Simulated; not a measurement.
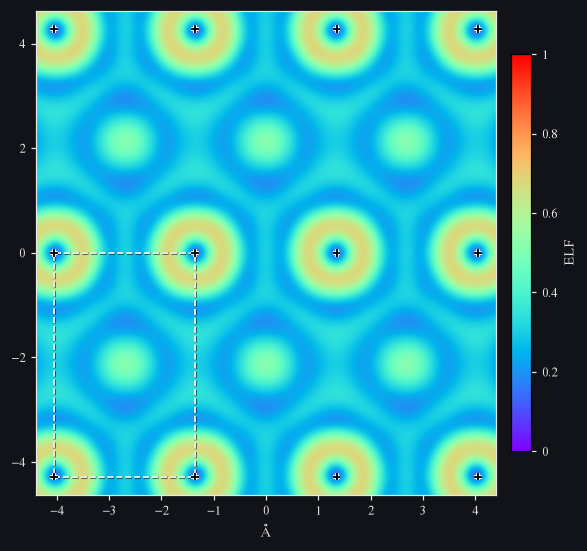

The ELF on a plane through atoms (crosses mark nuclei in the plane).

All numbers below come from an electronic-structure code, DFT r2SCAN, scalar-relativistic, plane waves, PAW.

Candidates:
A. Ru, a = 2.70 Å, b = 2.70 Å, c = 4.28 Å, α = 90.00°, β = 90.00°, γ = 120.00°. Space group P6₃/mmc; started from the hcp prototype; computed without spin polarisation.
B. IrPt, a = 2.78 Å, b = 2.78 Å, c = 13.50 Å, α = 90.00°, β = 90.00°, γ = 120.00°. Space group R-3m; a structure from a database of computed crystals, not necessarily the ambient phase; started from the IrPt prototype, which need not be the ambient phase; computed pressure about −8 GPa in this cell; computed without spin polarisation.

Which candidate gave the map?

Candidate A: Ru on the (010) plane of the conventional cell, which holds Ru. Ru–Ru (2.70 Å): the ELF is about 0.30 at the midpoint.

Cost: of two timed runs behind this (r2SCAN single point; inputs of 2 atoms), the shorter took 8.7 s of wall time and the longer 31 s, on 4 threads of Arm Neoverse V1. The hosts were shared, and the program was a development build.
